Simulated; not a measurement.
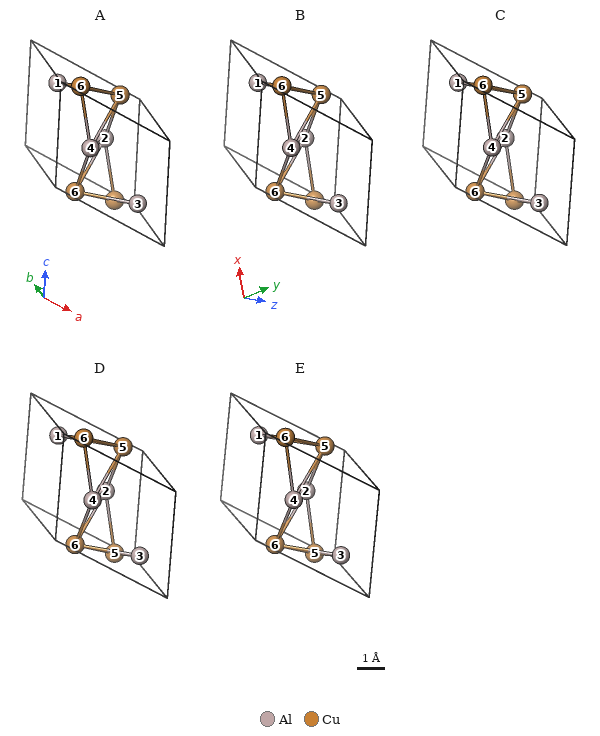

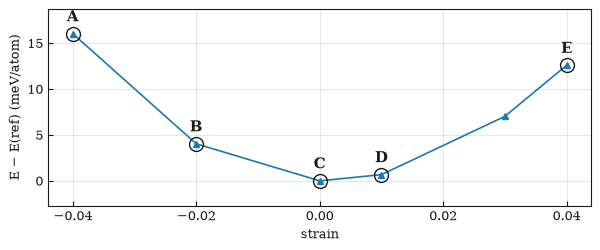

Energy scan for crystalline Al₂Cu (I4/mcm), in which the cell is strained along y alone, with the atoms kept at their fractional coordinates. x, y and z are the Cartesian axes of the input. The lettered frames are marked on the plot. The picture is a ball-and-stick view of the cell of the calculation, seen slightly off an axis.

Theory: DFT PBEsol, scalar-relativistic, plane waves, PAW. Set-up: plane-wave cutoff 420 eV; k-point mesh 12 × 12 × 12; occupations gaussian; smearing width 0.15 eV; no spin polarisation. Energies (free energies at the smearing named) are counted from the relaxed crystal.

**What does the scan show?**

The lowest computed point lies at the strain 0.00 (0.0 meV/atom). At the ends of the scan the energy is 16.0 meV/atom (−0.04) and 12.6 meV/atom (0.04). The curvature at zero strain, (1/V) d²E/dε², is about 200 GPa; it is C₂₂ with clamped ions. The distortion takes the space group from I4/mcm to Ibam. At the strain −0.04 the cell of the drawing goes a 4.877 → 4.804 Å, b 4.877 → 4.804 Å, c 4.877 → 4.804 Å, α 104.2° → 102.8°, β 104.2° → 106.4°, γ 120.7° → 119.7°.

The computed points:

| strain | E − E(ref) (meV/atom) |
| --- | --- |
| −0.040 | 16.0 |
| −0.020 | 4.0 |
| 0.000 | 0.0 |
| 0.010 | 0.7 |
| 0.030 | 7.0 |
| 0.040 | 12.6 |

Run times: 6 of the runs behind this (PBEsol single point; inputs of 6 atoms) took 15 to 64 s of wall time each (median 53 s), on 1 to 2 threads of Arm Neoverse V1 or Intel Xeon Platinum 8259CL (Skylake/Cascade Lake). Launch command of the longest: `dft run input.yaml --threads 1 --pin off --max-ram 2560MiB --backend cpu --events-out ev --progress --plain --runs-dir out`. The hosts were shared, and the program was a development build.
